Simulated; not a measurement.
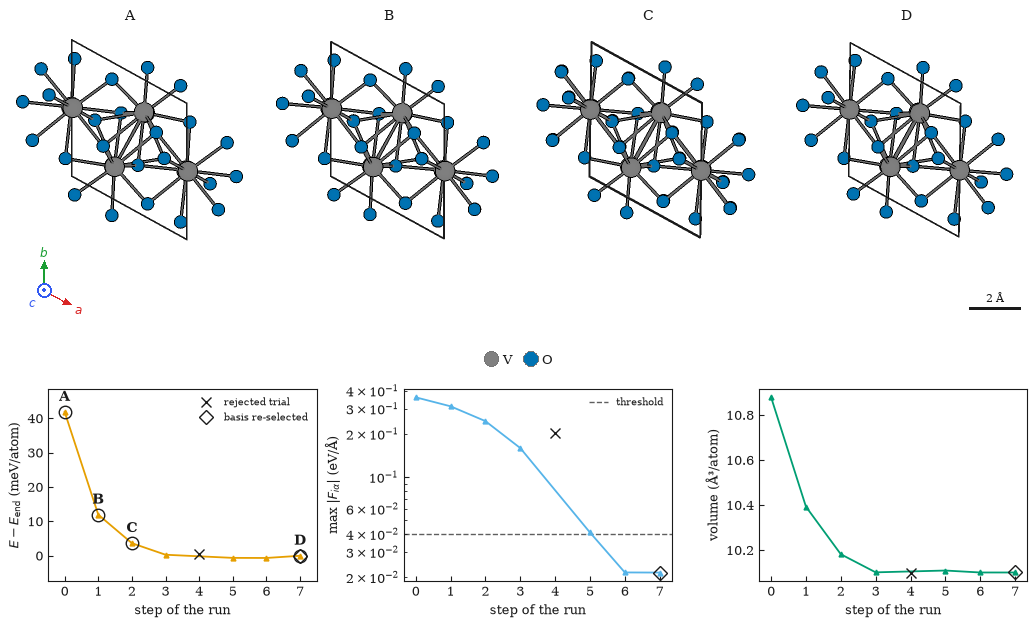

Frames of a relaxation of crystalline V$_{3}$O$_{5}$ (built on the database_9 type) (coarse preliminary run), marked on the history of the run. A ball-and-stick model of the cell of the calculation, seen along the c axis.

Case: structure listed in a database for this formula (Cc, No. 9).

Level of theory: DFT r2SCAN, scalar-relativistic, plane waves, PAW.

The input:
```yaml
crystal:
  lattice:
    - [5.1957340003, 0.0, 0.0]
    - [-2.5978191444, 5.0893346995, 0.0]
    - [-0.0001426939, -2.6843763569, 6.5826600274]
  atoms:
    - { symbol: V, position: [0.996897, 0.505586, 0.498681], spin: 1.67 }
    - { symbol: V, position: [0.6272, 0.760447, 0.722329], spin: 1.09 }
    - { symbol: V, position: [0.372942, 0.242711, 0.78163], spin: 1.6 }
    - { symbol: V, position: [0.008703, 0.505609, 0.998683], spin: 1.67 }
    - { symbol: V, position: [0.633241, 0.760441, 0.22233], spin: 1.09 }
    - { symbol: V, position: [0.369746, 0.24266, 0.281616], spin: 1.6 }
    - { symbol: O, position: [0.20075, 0.503866, 0.745413] }
    - { symbol: O, position: [0.803119, 0.503866, 0.24542] }
    - { symbol: O, position: [0.025205, 0.873836, 0.662803] }
    - { symbol: O, position: [0.348615, 0.873813, 0.162809] }
    - { symbol: O, position: [0.94483, 0.103392, 0.334469] }
    - { symbol: O, position: [0.658581, 0.103401, 0.834481] }
    - { symbol: O, position: [0.734245, 0.662661, 0.944469] }
    - { symbol: O, position: [0.428386, 0.662655, 0.444486] }
    - { symbol: O, position: [0.27296, 0.347533, 0.060193] }
    - { symbol: O, position: [0.574578, 0.347523, 0.560189] }
basis:
  ecutwfc: 500
kpoints:
  mp_grid: { grid: [4, 4, 4] }
hamiltonian:
  xc: r2scan
scf:
  occupations: { method: gaussian, width: 0.1 }
  lower_state_search: "off"
output:
  forces: true
  stress: true
  eigenvalues: true
  populations: true
magnetization:
  spin_polarized: true
relax:
  adjacent_minimum: "off"
  f_tol: 0.04
  max_steps: 70
  cell: { stress_tol: 0.4 }
```

Run as
```bash
dft run input.yaml --threads 4 --pin off --max-ram 10240MiB --backend cpu --events-out ev --progress --plain --runs-dir out
```

Q: What happens along the run?

A: Over 5 accepted moves (7 points after the start) the energy falls by 41.9 meV per atom. The largest force component goes from 0.36 to 0.022 eV/Å. Pressure: −12.74 GPa at the start and 0.06 GPa at the end. The line search rejected the trial step at point 4 of the run, counted from 0. At 1 point the geometry stayed and the basis and grid were re-selected for the new cell (energy shift of 0.6 meV per atom at most each time). The largest moves relative to the cell, 0.092 Å, are those of O9 and O10. O10 goes along [−1 2 0]. Largest moves by element: O 0.092 Å, V 0.045 Å. Cell: a 5.196 → 4.968 Å (−4.4 %), b 5.714 → 5.598 Å (−2.0 %), c 7.109 → 7.004 Å (−1.5 %), α 109.7° → 109.8°, γ 117.0° → 116.3°. Volume −7.2 %. Near-neighbour distances that change, for instance: V1–V6 3.079 → 2.932 Å, V3–O12 2.062 → 1.931 Å, V3–O9 1.939 → 1.820 Å, V1–V2 3.054 → 2.935 Å. Among the angles between lasting bonds that change: V1–O9–V2 102.0° → 97.0°, O10–V4–O13 97.2° → 92.7°, O10–V4–O15 83.1° → 87.2°. The space group (tolerance 0.01 Å) goes from Cc (No. 9) to C2/c (No. 15). Cost: 12 min on 4 threads of Intel(R) Xeon(R) Platinum 8375C CPU @ 2.90GHz (Ice Lake) (shared host), peak memory 1.8 GiB. Energy changes below include the shifts from bases selected anew. From step 0 to 1: O atoms move most (0.02 Å), volume −4.5 %, energy −29.9 meV per atom. From step 1 to 2: O atoms move most (0.08 Å), volume −2.0 %, energy −8.3 meV per atom. From step 2 to 7: O atoms move most (0.06 Å), volume −0.8 %, energy −3.7 meV per atom.

| step | E − E(0), meV/atom | largest force component, eV/Å | pressure, GPa | volume, Å³/atom | note |
| --- | --- | --- | --- | --- | --- |
| 0 | 0.00 | 0.3598 | -12.74 | 10.879 |  |
| 1 | -29.92 | 0.3115 | -4.56 | 10.393 |  |
| 2 | -38.22 | 0.2455 | -1.14 | 10.182 |  |
| 3 | -41.59 | 0.1593 | 0.02 | 10.102 |  |
| 4 | -41.43 | 0.2030 | 0.22 | 10.101 | rejected |
| 5 | -42.50 | 0.0411 | -0.17 | 10.110 |  |
| 6 | -42.53 | 0.0216 | 0.03 | 10.101 |  |
| 7 | -41.89 | 0.0216 | 0.06 | 10.101 | same geometry, new basis |
